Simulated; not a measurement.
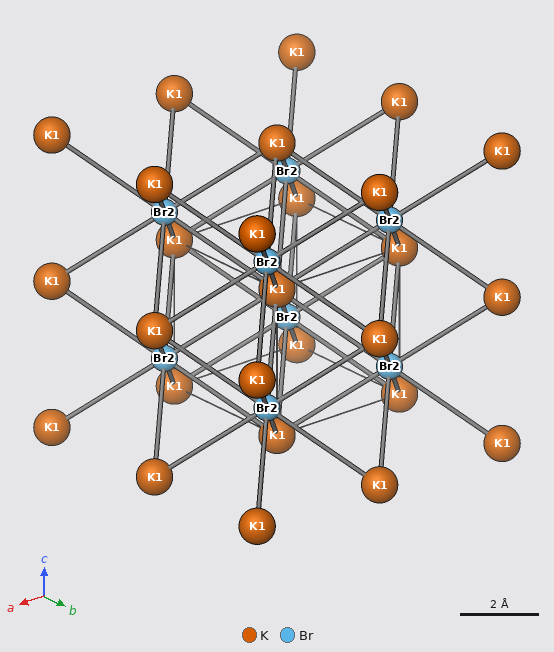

The starting point is a symmetric starting cell of KBr (made from another compound by putting Br in place of I). A ball-and-stick model of the cell of the calculation, repeated 2 × 2 × 2 with one cell outlined, seen from a free direction.

Theory: DFT PBE, scalar-relativistic, plane waves, PAW. Settings: plane-wave cutoff 420 eV; k-point mesh 6 × 6 × 6; occupations gaussian; smearing width 0.02 eV; no spin polarisation.

Now this is done to it. All lengths are scaled by −0.6 % (volume −1.9 %), the atoms keeping their fractional coordinates. No relaxation follows. The starting cell wasn't computed here and needn't be at equilibrium, so the pressure needn't be due to the change alone.

### What does the calculation give for the changed structure?

The pressure is −0.8 GPa (not all of it need come from the change, since the unchanged cell can be under pressure at this level too). All forces vanish by symmetry. Near-neighbour distances before and after: Br–K 3.592 → 3.569 Å. The space group stays Pm-3m (No. 221).

Time and hardware: the PBE single point behind this (2 atoms in its input) took 3.4 s of wall time on one thread (processor not recorded). The command was `dft run input.yaml --threads 1 --pin off --max-ram 1331MiB --backend cpu --events-out ev --progress --plain --runs-dir out`. The program was a development build.
